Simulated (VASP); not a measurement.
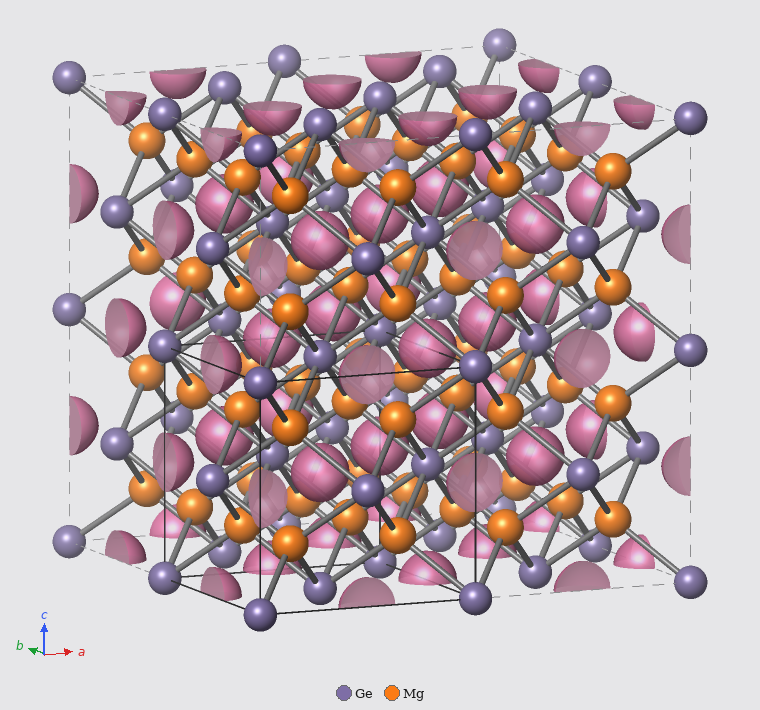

Crystal voids of Mg₂Ge (Fm-3m): the pink surface encloses the regions where the procrystal electron density, the sum of the densities of spherically averaged neutral Hartree-Fock atoms, is below 0.007 e/bohr³ (2×2×2 cells, view slightly off an axis). No self-consistent density enters. Pale faces close the region where the drawn box cuts it. The usual level for crystal voids is 0.002 e/bohr³; this crystal has almost no region below it, so a higher level is used, which marks the interstitial space of lowest density.

Source of the atomic positions: an entry of the Crystallography Open Database, as set up for an electronic-structure calculation.

```xyz
12
Lattice="6.3780 0.0000 0.0000 0.0000 6.3780 0.0000 0.0000 0.0000 6.3780" Properties=species:S:1:pos:R:3 pbc="T T T"
Ge    0.0000    0.0000    0.0000
Mg    1.5945    1.5945    4.7835
Mg    1.5945    4.7835    4.7835
Ge    0.0000    3.1890    3.1890
Mg    1.5945    4.7835    1.5945
Mg    1.5945    1.5945    1.5945
Ge    3.1890    0.0000    3.1890
Mg    4.7835    1.5945    1.5945
Mg    4.7835    4.7835    1.5945
Ge    3.1890    3.1890    0.0000
Mg    4.7835    4.7835    4.7835
Mg    4.7835    1.5945    4.7835
```

**What share of the cell is void by this measure?**

The voids take about 3.5 % of the cell (9.1 Å³ of 259.4 Å³) and are bounded by about 33 Å² of surface per cell.

**What shape does the empty space take in three dimensions?**

They are isolated pockets that do not connect across cells.

**How low does the density fall, and where?**

To about 0.0049 e/bohr³ near 0.00, 0.00, 0.50 (fractional), 2.8 Å from the nearest nucleus.

**At what density do the voids first join through the crystal?**

At about 0.016 e/bohr³, as a three-dimensional network.

Cost: the PBE single point behind this (3 atoms in its input) took 19 s of wall time on one MPI rank of Intel Xeon Platinum 8488C (Sapphire Rapids). Launch command: `mpirun -np 1 vasp_std > vasp.out`. The host was shared with other jobs, which can slow a run.
